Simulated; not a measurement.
```cif
data_structure
_symmetry_space_group_name_H-M 'P 1'
_symmetry_Int_Tables_number 1
_cell_length_a 6.4594
_cell_length_b 6.4594
_cell_length_c 3.3002
_cell_angle_alpha 90.000
_cell_angle_beta 90.000
_cell_angle_gamma 120.000
_cell_volume 119.25
loop_
_atom_site_label
_atom_site_type_symbol
_atom_site_fract_x
_atom_site_fract_y
_atom_site_fract_z
_atom_site_occupancy
La1 La 0.33333 0.66667 0.49969 1
La2 La 0.66667 0.33333 0.50031 1
O1 O 0.50000 0.50000 0.00000 1
O2 O 0.50000 0.00000 0.00000 1
O3 O 0.00000 0.50000 0.00000 1
```

Space group P6/mmm (the symbol depends on the tolerance); started from the La2O3 prototype; changed on purpose from its base cell (volume × 1.040); computed pressure about −3 GPa in this cell.

Computed with DFT r2SCAN, scalar-relativistic, plane waves, PAW.

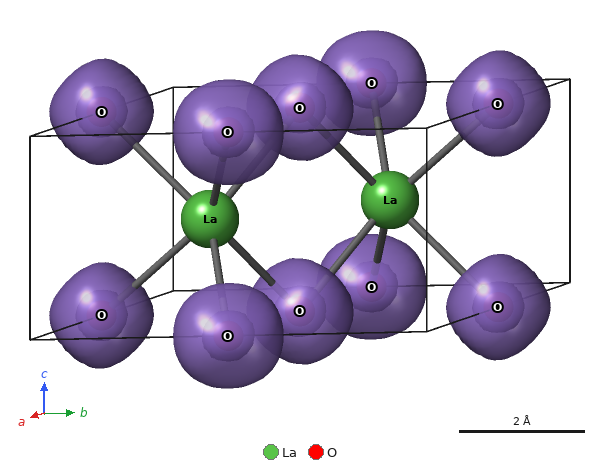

La2O3. Isosurface of the electron localisation function at 0.75 (purple), seen slightly off an axis. Core shells and regions of very low density are left out. Sticks mark near contacts.

Core electrons are frozen (PAW), and the valence fields are smoothed inside the atomic spheres.

Describe the localisation domains.

At this value the surface marks out three regions wrapped around O (the valence shell of each), counted in one cell of 5 atoms. Any copies at cell faces, edges or corners count once. Profiles from the grid: La–O (2.49 Å): the ELF is about 0.20 at the midpoint: an ionic contact with no shared pair.

Does the calculation give a band gap?

It is gapped, with a Kohn–Sham gap of 2.1 eV on the k-point mesh, an upper bound to the gap of this method.

The r2SCAN fixed-volume relaxation behind this (5 atoms in its input) needed 13 s of wall time on 4 threads of Intel Xeon at 2.8 GHz (Skylake/Cascade Lake), with a peak memory of 0.78 GiB. The command was `dft run input.yaml --threads 4 --pin off --max-ram 8192MiB --backend cpu --events-out ev --progress --plain --runs-dir out`. The host was shared, so the time is rough. The program was a development build.
